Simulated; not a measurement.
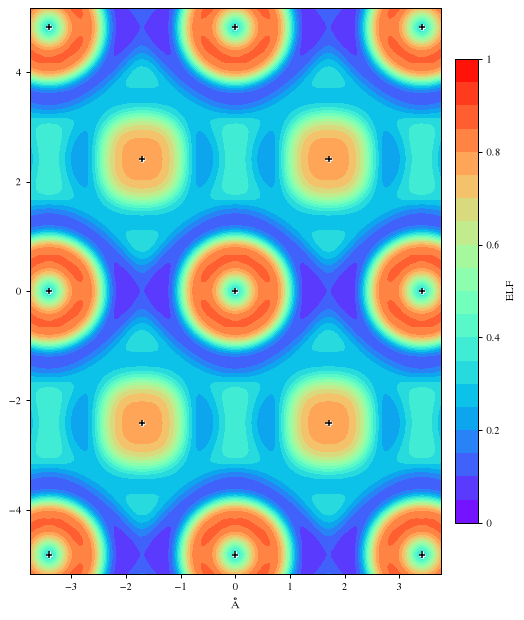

The ELF on a plane through atoms (crosses mark nuclei in the plane).

Computed with an electronic-structure code, DFT PBEsol, scalar-relativistic, plane waves, PAW.

Candidates:
A. YRh, a = 3.41 Å, b = 4.82 Å, c = 4.82 Å, α = 90.00°, β = 90.00°, γ = 90.00°. Space group Amm2; changed on purpose from its base cell (all Y atoms moved -0.100 Å, as atom 1 along Cartesian [1 -1 0]); not relaxed (largest force 0.3 eV/Å); computed pressure about −2 GPa in this cell; computed without spin polarisation.
B. GaNi, a = 2.89 Å, b = 2.89 Å, c = 2.89 Å, α = 90.00°, β = 90.00°, γ = 90.00°. Space group Pm-3m; computed pressure about −2 GPa in this cell; computed without spin polarisation.

### Which system is this?

Candidate A: YRh on the (001) plane of the conventional cell, which holds Y and Rh. Y–Rh (2.95 Å): the ELF is about 0.20 at the midpoint (no localised pair shows between them).

Cost: of two timed runs behind this (PBEsol single point; inputs of 2 atoms), the shorter needed 6.1 s of wall time and the longer 38 s, on one thread of Arm Neoverse V1. The hosts were shared, and the program was a development build.
